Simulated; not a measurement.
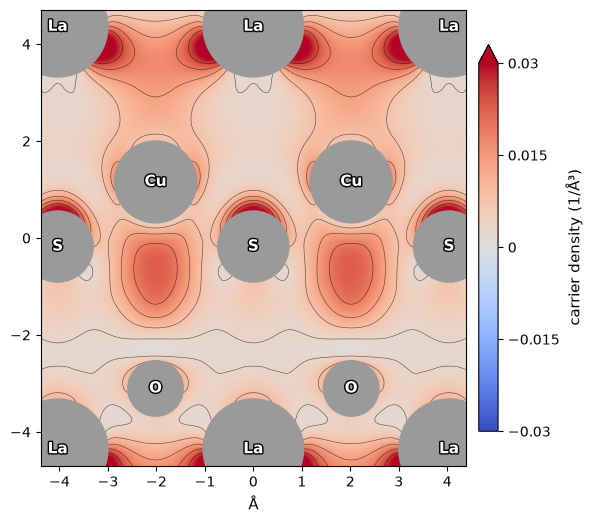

Figure 1: La2Cu2SeSO2. Where the extra electron sits when 0.1 electron is added to the 8-atom cell of the calculation (uniform compensating background, atoms fixed); the change of density for each carrier, counted positive where the carrier is: a map on the (010) plane of the conventional cell, with grey discs over the atomic cores. Cores are masked to 1.0 Å (La), 0.9 Å (Cu), 0.8 Å (Se), 0.7 Å (S) and 0.6 Å (O).

Space group P4mm. The cell comes from a database of computed structures, not from a measurement.

Method: DFT r2SCAN, scalar-relativistic, plane waves, PAW.

In a PAW calculation such maps are meaningful between the atoms, not at the nuclei.

> Where does the doped charge go?

Summed over atomic cells sized by the Bader volumes, the added electron divides as La about 35 %, Cu about 20 %, Se about 15 %, S about 15 % and O about 10 %; these cells fill 25 % (La), 20 % (Cu), 20 % (Se), 15 % (S) and 20 % (O) of the volume, so no element is strongly preferred. Over the whole cell, outside the cores, it is densest 1.2 Å from a lanthanum nucleus. The counter-flow of charge adds up to under 0.1 e for each carrier. These are shares of the net change, screening included; the states that take the carrier can be more concentrated.

Run times: 100 s (electron) and 110 s (base cell), on 2 threads of Arm Neoverse N1 (shared host).
